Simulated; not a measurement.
The coordinates of a crystal:

```cif
data_structure
_symmetry_space_group_name_H-M 'P 1'
_symmetry_Int_Tables_number 1
_cell_length_a 6.4135
_cell_length_b 6.4135
_cell_length_c 6.8144
_cell_angle_alpha 90.000
_cell_angle_beta 90.000
_cell_angle_gamma 120.000
_cell_volume 242.75
loop_
_atom_site_label
_atom_site_type_symbol
_atom_site_fract_x
_atom_site_fract_y
_atom_site_fract_z
_atom_site_occupancy
Zr1 Zr 0.00000 0.66369 0.99593 1
Zr2 Zr 0.66369 0.00000 0.99593 1
Zr3 Zr 0.33631 0.33631 0.99593 1
S1 S 0.33043 0.00000 0.78619 1
S2 S 0.00000 0.33043 0.78619 1
S3 S 0.66957 0.66957 0.78619 1
Se1 Se 0.00000 0.00000 0.23730 1
S4 S 0.66667 0.33333 0.20816 1
S5 S 0.33333 0.66667 0.20816 1
```

Summarise the structure in words.

The material is Zr$_{3}$SeS$_{5}$. The symmetry is that of P31m (No. 157), on a primitive hexagonal lattice. One cell contains 3 Zr, 1 Se, 5 S, 9 atoms in all. The coordination shell of Zr holds five S and one Se in an octahedral arrangement (2.57 Å to S, 2.71 Å to Se). Each S has three Zr in a trigonal pyramidal arrangement at 2.57 Å. Se is coordinated by three Zr in a trigonal pyramidal arrangement at 2.71 Å. Some metal-metal contacts may not be counted. The contacts within bonding distance build Zr3SeS5 layers parallel to (001).

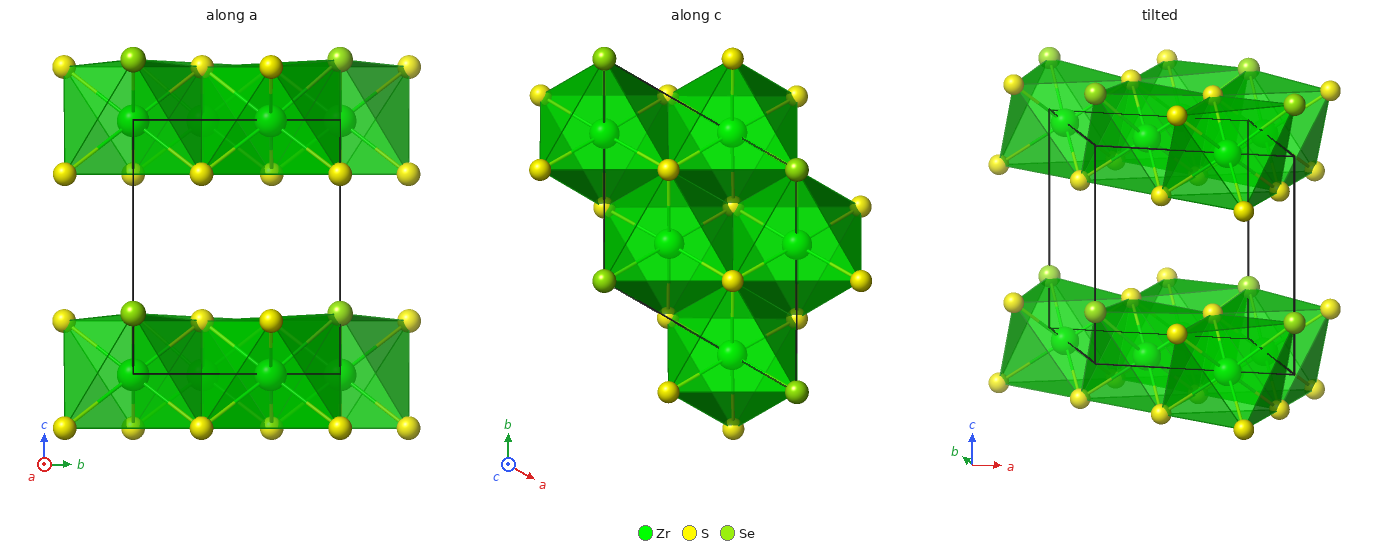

View along the a axis, along the c axis and slightly off an axis, drawn as a polyhedral model. The edges of the conventional unit cell are marked. Some atoms of the next cells are drawn as well.

The structure was taken from a structure listed in the Materials Project, with elements exchanged, so it need not be a known form of the compound. The structure drawn was relaxed with DFT PBE, scalar-relativistic, plane waves, PAW.

A run of the PBE cell relaxation behind this (9 atoms in its input) took 2.2 min on 2 threads of Arm Neoverse V1, with a peak memory of 0.69 GiB. Launch command: `dft run input.yaml --threads 2 --pin off --max-ram 5120MiB --backend cpu --events-out ev --progress --plain --runs-dir out`. The host was shared, so the time is rough. The program was a development build.
